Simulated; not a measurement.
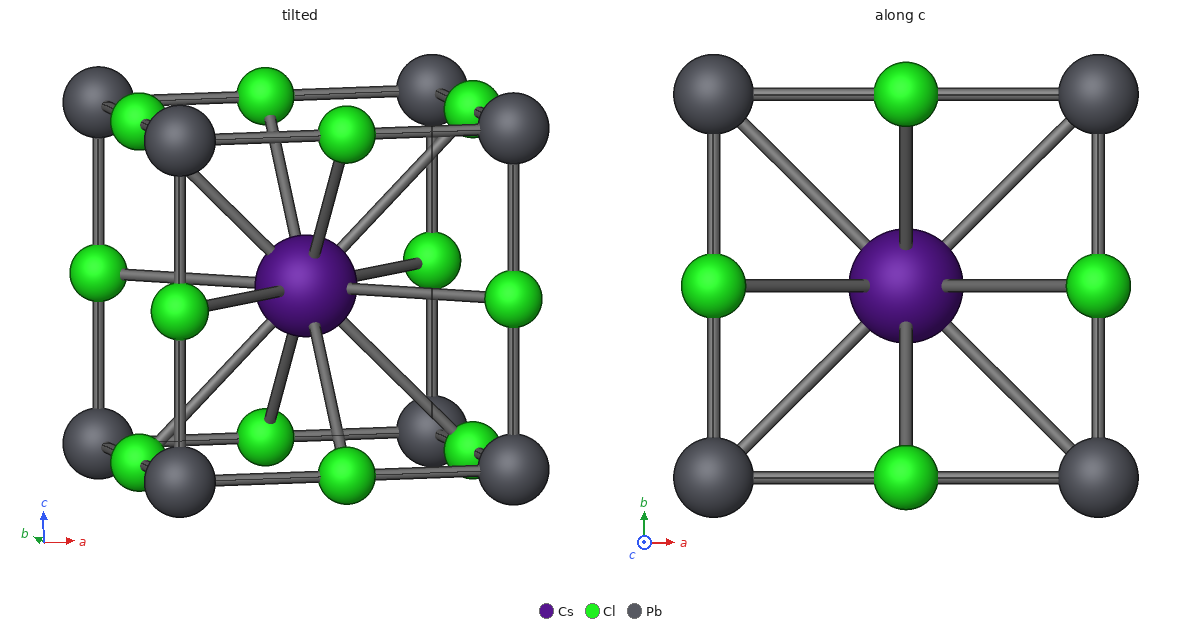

View slightly off an axis and along the c axis, drawn as a ball-and-stick model. The lines enclose the unit cell; boundary atoms appear with their images.

CsPbCl₃, a = 5.701 Å, b = 5.677 Å, c = 5.701 Å, α = 90.00°, β = 89.51°, γ = 90.00°. Strictly the space group is Cmmm (No. 65, within 0.01 Å). It is a distorted form of a primitive cubic structure, space group Pm-3m (No. 221) within 0.25 Å: cubic perovskite. It goes back to a structure listed in the Materials Project. The cell was then strained or its atoms displaced on purpose. A calculation with the program used it as input.

This one geometry was computed with an electronic-structure code (DFT, plane waves, PAW) at three levels of theory: PBE, HSE06 and r2SCAN. It was relaxed with r2SCAN and then strained.

**How does the band gap change with the level of theory?**

PBE: a gap of 2.10 eV, direct; r2SCAN: a gap of 2.47 eV, direct; HSE06: a gap of 2.80 eV, direct.

**Collect the results in a table.**

| level | cutoff (eV) | k-mesh of the run's cell | gap (eV) | pressure (GPa) |
| --- | --- | --- | --- | --- |
| PBE | 420 | 4×4×4 | 2.10 | 0.6 |
| HSE06 | 420 | 4×4×4 | 2.80 | 0.2 |
| r2SCAN | 500 | 4×4×4 | 2.47 | -0.2 |

Gaps are taken on the k-mesh, the band path or extra points of each run.

Wall time of the runs with 5 atoms in the input: PBE single point, 4 s; r2SCAN single point, 10 s; HSE06 single point, 2.6 min. They ran on 4 threads of Arm Neoverse V1. Launch command: `dft run input.yaml --threads 4 --pin off --max-ram 4608MiB --backend cpu --events-out ev --progress --plain --runs-dir out`. Each time covers all that its run computed. The hosts were shared, so the times are rough. The program was a development build.
